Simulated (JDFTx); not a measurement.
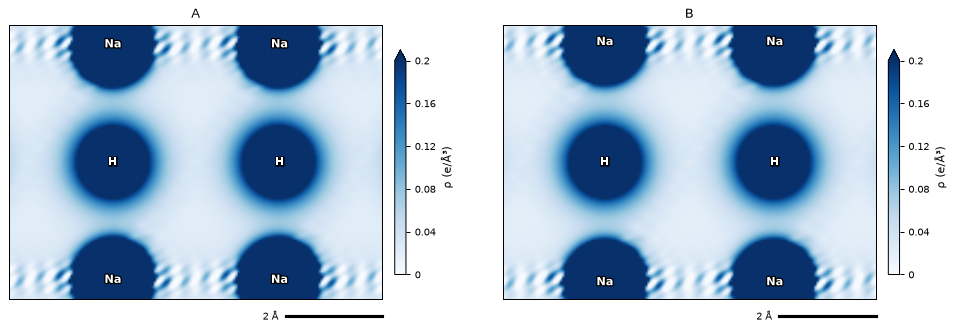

NaH. The valence pseudo-density of two cells that differ in size, on the (11̄0) plane of each (indices in the axes of the calculation cell), at one length scale and on one colour scale; one has 14.5 and the other 15.4 Å³ an atom.

Space group Fm-3m.

Theory: Kohn-Sham DFT of a periodic cell, PBEsol, PseudoDojo-SR-PBEsol-0.4.1-standard (JDFTx).

Core electrons are replaced by pseudopotentials, and the valence fields are smoothed inside the atomic spheres.

**Which is the denser cell? Describe the effect of the change.**

Panel A is the smaller cell, by 6 % in volume. From the larger cell to the smaller, Na–H goes from 2.49 to 2.44 Å, and the density at its midpoint from 0.07 to 0.08 e/Å³; the pressure goes from −2.2 to −1.2 GPa; the Kohn–Sham gap goes from 3.7 eV to 3.8 eV.

Wall times with 2 atoms in the input: PBEsol single point, 34 s; PBEsol equation of state, 34 s. They ran on one thread of AMD EPYC 7R43 (Zen 3). The times give a sense of scale, and aren't a controlled comparison. The hosts were shared with other jobs.
